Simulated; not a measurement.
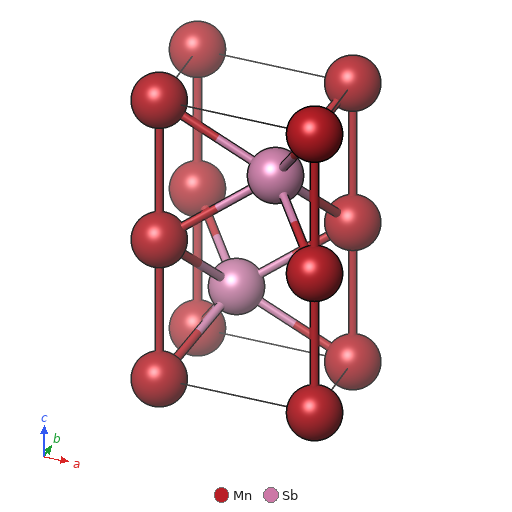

System: MnSb, space group P6_3/mmc (No. 194). The picture shows the cell.

Input file:
```
crystal:
  lattice:
    - [4.1299975144, 0.0, 0.0]
    - [-2.0649987572, 3.576682765, 0.0]
    - [0.0, 0.0, 5.7999994997]
  atoms:
    - { symbol: Mn, position: [0.0, 0.0, 0.0], spin: 3.77 }
    - { symbol: Mn, position: [0.0, 0.0, 0.5], spin: 3.77 }
    - { symbol: Sb, position: [0.3333333333, 0.6666666667, 0.25] }
    - { symbol: Sb, position: [0.6666666667, 0.3333333333, 0.75] }
basis:
  ecutwfc: 420
  ecutrho_ratio: 4
kpoints:
  mp_grid: { grid: [8, 8, 6] }
  band_path:
    path:
      - [[0.0, 0.0, 0.0], [0.5, 0.0, 0.0], [0.33333333, 0.33333333, 0.0], [0.0, 0.0, 0.0], [0.0, 0.0, 0.5], [0.5, 0.0, 0.5], [0.33333333, 0.33333333, 0.5], [0.0, 0.0, 0.5]]
      - [[0.5, 0.0, 0.5], [0.5, 0.0, 0.0]]
      - [[0.33333333, 0.33333333, 0.5], [0.33333333, 0.33333333, 0.0]]
    npoints: 6
hamiltonian:
  xc: pbe
scf:
  occupations: { method: gaussian, width: 0.05 }
  lower_state_search: "off"
output:
  forces: true
  stress: true
  eigenvalues: true
  populations: true
  eigenstates:
    nscf_kmesh: { grid: [8, 8, 6] }
    top_band: c64
    exchange_couplings: { magnetic: [{ site: 0 }, { site: 1 }] }
    magnetocrystalline_anisotropy: {}
magnetization:
  spin_polarized: true
checkpoint:
  read: start.run
  write: ck
  compress: false
  write_wavefunctions: false
  write_every: 100000
```

Run as:
```bash
dft run input.yaml --threads 4 --pin off --max-ram 9216MiB --backend cpu --events-out ev --progress --plain --runs-dir out
```

Computed with an electronic-structure code: plane-wave density functional theory, PAW datasets, Gaussian smearing 0.05 eV: exchange couplings of a collinear magnet by the force theorem, energy is minus the sum of J e_i.e_j over ordered pairs of unit vectors (each pair twice, positive J parallel). Level: PBE, collinear spin. The state reached is ferromagnetic.

PAW set soft_2; wave cutoff 420 eV; k mesh 8×8×6.

Describe the result: the exchange couplings J of atom 1 (Mn) to its nearest 10 shells of magnetic neighbours. The cases: 2.90 Å; 4.13 Å; 5.05 Å; 5.80 Å; 7.12 Å; 7.15 Å; 7.72 Å; 8.26 Å; 8.70 Å; 8.75 Å.

The nearest shell has J = 18.1 meV, which favours parallel moments. The least value, −4.2 meV, is that of 8.70 Å, and the largest, 18.1 meV, that of 2.90 Å.

| neighbour shell | exchange coupling J (meV) | number of such neighbours | partner atom |
| --- | --- | --- | --- |
| 2.90 Å | 18.1 | 2 | 2 |
| 4.13 Å | 6.1 | 6 | 1 |
| 5.05 Å | −0.5 | 12 | 2 |
| 5.80 Å | −3.7 | 2 | 1 |
| 7.12 Å | 0.1 | 12 | 1 |
| 7.15 Å | −1.2 | 6 | 1 |
| 7.72 Å | 2.2 | 12 | 2 |
| 8.26 Å | 0.6 | 6 | 1 |
| 8.70 Å | −4.2 | 2 | 2 |
| 8.75 Å | −0.8 | 12 | 2 |

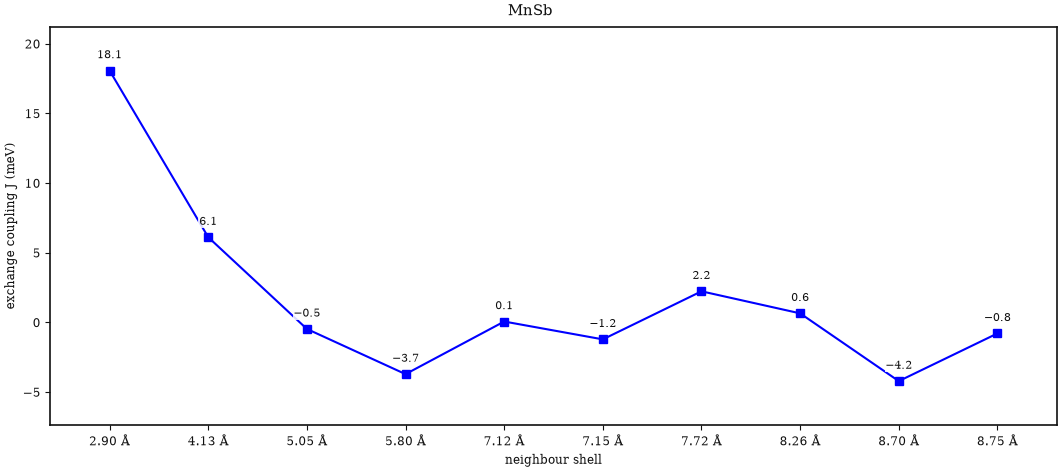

Caveats: a known weakness of the program can leave such a cell on a higher state; couplings not converged in the mesh; no spin-orbit coupling, which matters for these elements.

Timing: the PBE single point behind this (4 atoms in its input) took 2.7 min of wall time on 4 threads of Intel Xeon Gold 6455B (Sapphire Rapids), with a peak memory of 1.9 GiB. The host was shared, and the program was a development build.
